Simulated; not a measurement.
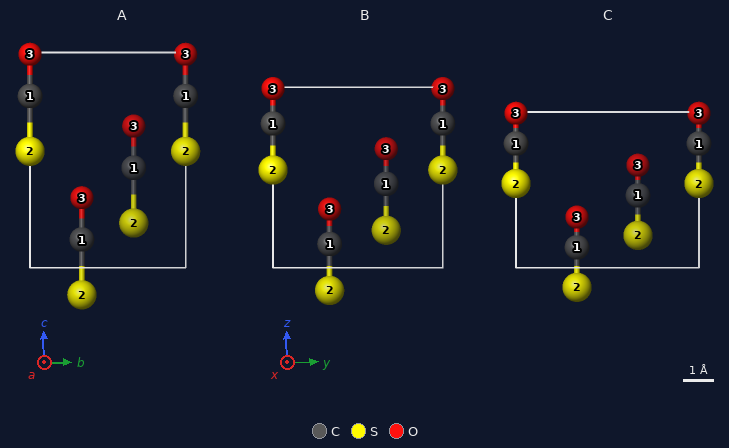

Crystalline CSO (R3m): the ratio of the cell's length along z to its lengths across, counted as 1 for the reference, is changed at fixed volume (a c/a path), with the atoms kept at their fractional coordinates. x, y and z are the Cartesian axes of the input. The picture is a ball-and-stick view of the conventional cell (3 times the calculation's cell), seen along the a axis. Lengths and directions refer to the drawn axes.

Computed with DFT PBEsol, scalar-relativistic, plane waves, PAW. (plane-wave cutoff 420 eV; k-point mesh 6 × 6 × 6; occupations gaussian; smearing width 0.05 eV; no spin polarisation). Energies (free energies at the smearing named) are counted from the cell as listed in its source, which wasn't relaxed.

Question: Rank the frames from lowest to highest energy.

Answer: Lowest first: B (the relative ratio 1.00, 0 meV/atom), A (the relative ratio 1.30, 1024 meV/atom), C (the relative ratio 0.80, 1229 meV/atom). Over the whole scan: the lowest computed point lies at the relative ratio 1.00 (0 meV/atom). The end points stand at 1229 meV/atom (0.80) and 1024 meV/atom (1.30). The unrelaxed reference is under a pressure of −0.6 GPa. The distortion keeps the space group R3m. At the relative ratio 1.30 the cell of the drawing goes a 6.588 → 6.036 Å, b 6.588 → 6.036 Å, c 6.071 → 7.231 Å.

Timing: 9 of the runs behind this (PBEsol single point; inputs of 3 atoms) took 3.3 to 3.6 s of wall time each (median 3.4 s), on one thread (processor not recorded). The program was a development build.
